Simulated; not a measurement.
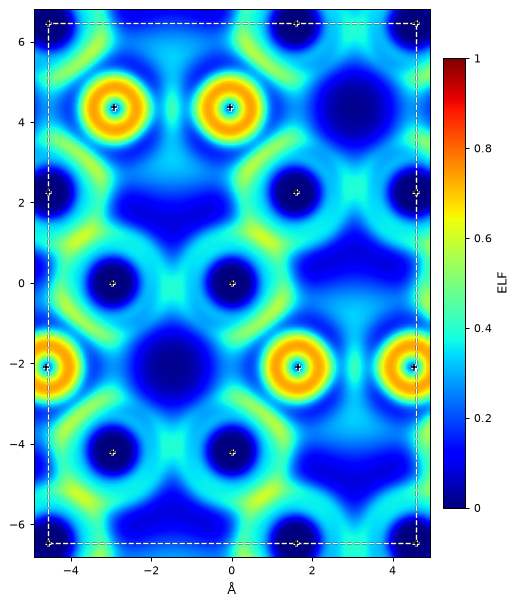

The ELF on a plane through atoms (crosses mark nuclei in the plane).

Method: DFT PBEsol, scalar-relativistic, plane waves, PAW.

Candidates:
A. BiPbIO$_{2}$, a = 4.01 Å, b = 4.01 Å, c = 13.62 Å, α = 90.00°, β = 90.00°, γ = 90.00°. Space group I4mm; a cell that goes back to a database of computed crystals (as listed there, or changed since), not necessarily the ambient phase.
B. ZrPbO$_{3}$, a = 5.88 Å, b = 11.77 Å, c = 8.18 Å, α = 90.00°, β = 90.00°, γ = 90.00°. Space group Pbam.
C. Sb$_{7}$Mo$_{3}$, a = 9.14 Å, b = 9.14 Å, c = 9.14 Å, α = 90.00°, β = 90.00°, γ = 90.00°. Space group Im-3m; a structure from a database of computed crystals, not necessarily the ambient phase; changed on purpose from its base cell (volume × 0.88, shape and atoms relaxed); computed pressure about 21 GPa in this cell; computed without spin polarisation.

Which system is this?

Answer. Candidate C: Sb$_{7}$Mo$_{3}$ on the (011̄) plane of the conventional cell, which holds Sb and Mo. Sb–Mo (2.67 Å): the ELF reaches about 0.55 near the midpoint. Sb–Sb (2.77 Å): the ELF peaks at about 0.60 between the atoms.

Wall times: PBEsol cell relaxation (5 atoms), 80 s on 4 threads of Intel Xeon Platinum 8488C (Sapphire Rapids); PBEsol relaxation (20 atoms), 1.8 min on 8 threads of AMD EPYC (Zen 3); PBEsol single point (40 atoms), 7.5 min on 8 threads of AMD EPYC (Zen 3). Each time covers all that its run computed. The hosts were shared, and the program was a development build.
